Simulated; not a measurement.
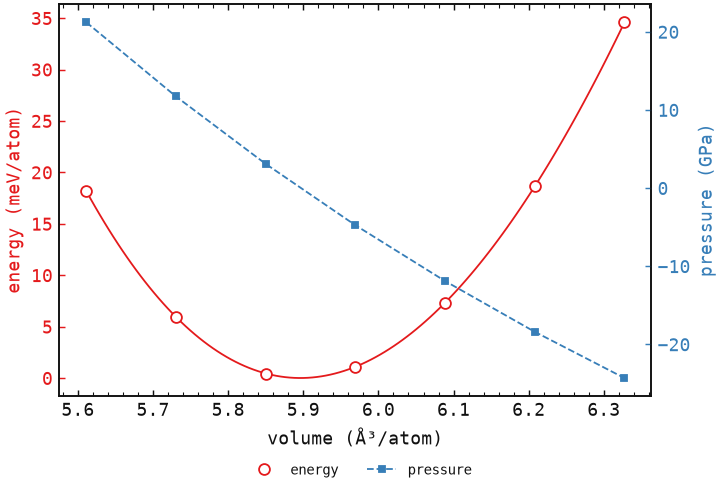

The picture above shows the energy and pressure against volume for BN, space group P6_3mc (No. 186).

Cell as given: a = 2.554 Å, b = 2.554 Å, c = 4.227 Å, α = 90.00°, β = 90.00°, γ = 120.00°; 4 atoms.

Calculation: plane-wave DFT, no spin polarisation; energies at scaled volumes of the given cell, shape and fractions fixed, counted from the fit's minimum, third-order Birch-Murnaghan fit. Level: r2SCAN.

| setting | value |
| --- | --- |
| k mesh | 12×12×6 |
| occupations | Fermi–Dirac |
| smearing width | 0.05 eV |
| potentials | built-in PAW |
| wave cutoff | 500 eV |
| density cutoff | 2000 eV |

The numbers behind the figure:

```json
{"volume (Å³/atom)": "5.6110", "energy (meV/atom)": "18.15", "pressure (GPa)": "21.23"}
{"volume (Å³/atom)": "5.7303", "energy (meV/atom)": "5.93", "pressure (GPa)": "11.74"}
{"volume (Å³/atom)": "5.8497", "energy (meV/atom)": "0.44", "pressure (GPa)": "3.11"}
{"volume (Å³/atom)": "5.9691", "energy (meV/atom)": "1.10", "pressure (GPa)": "-4.74"}
{"volume (Å³/atom)": "6.0885", "energy (meV/atom)": "7.33", "pressure (GPa)": "-11.89"}
{"volume (Å³/atom)": "6.2079", "energy (meV/atom)": "18.65", "pressure (GPa)": "-18.39"}
{"volume (Å³/atom)": "6.3273", "energy (meV/atom)": "34.60", "pressure (GPa)": "-24.31"}
```

Keep in mind: the atomic fractions, and in a volume scan the shape, are frozen while scaling, which makes layered, chain and framework solids too stiff.

Timing: the r2SCAN equation of state behind this (4 atoms in its input) took 6.5 s (wall time) on 2 threads of AMD EPYC 9R45 (Zen 5). The host was shared with other jobs. The program was a development build.
